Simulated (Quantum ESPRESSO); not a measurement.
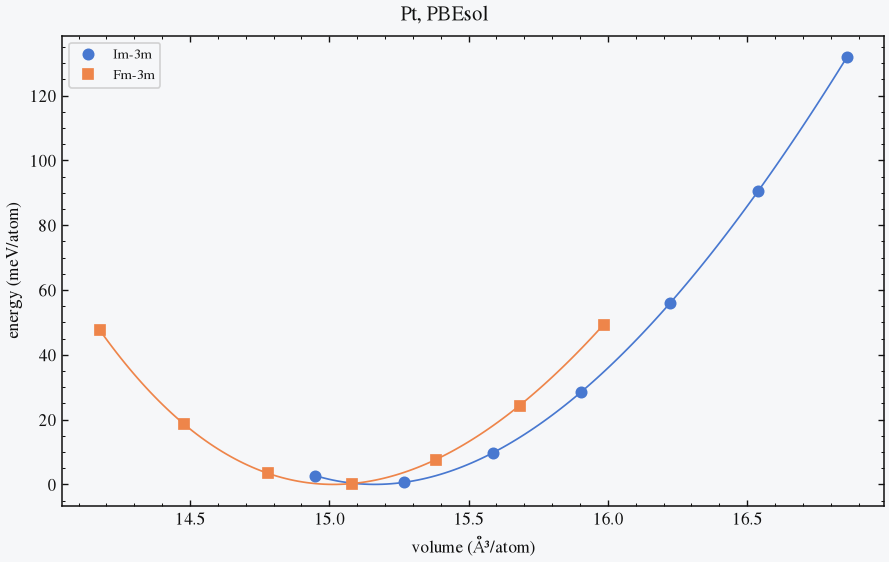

The picture above shows the energy against volume, with one curve for each structure, for Pt. Each energy curve has its own zero, so the curves don't rank the structures.

Computed with Quantum ESPRESSO 7.5: plane-wave DFT, no spin polarisation; energies at scaled volumes of the given cell, shape and fractions fixed, counted from the fit's minimum, third-order Birch-Murnaghan fit. Level: PBEsol.

- k mesh: 12×12×12
- occupations: Fermi–Dirac
- smearing width: 0.05 eV
- potentials: GBRV 1.5 PBEsol
- wave cutoff: 612.3 eV
- density cutoff: 4898 eV

Tabulate the plotted points.

Im-3m:
```tsv
volume (Å³/atom)	energy (meV/atom)
14.95	3
15.27	1
15.59	10
15.90	29
16.22	56
16.54	91
16.86	132
```

Fm-3m:
```tsv
volume (Å³/atom)	energy (meV/atom)
14.18	47.74
14.48	18.76
14.78	3.48
15.08	0.25
15.38	7.62
15.68	24.34
15.98	49.26
```

Caveats: spin-orbit coupling left out, heavy elements.

Time and hardware: of two timed runs behind this (PBEsol equation of state), the shorter took 30 s of wall time and the longer 32 s, on 2 MPI ranks of Arm Neoverse V2. Launch command: `OMP_NUM_THREADS=1 mpirun -n 2 pw.x -nk 2 -in pw.in > pw.out`. The hosts were shared with other jobs.
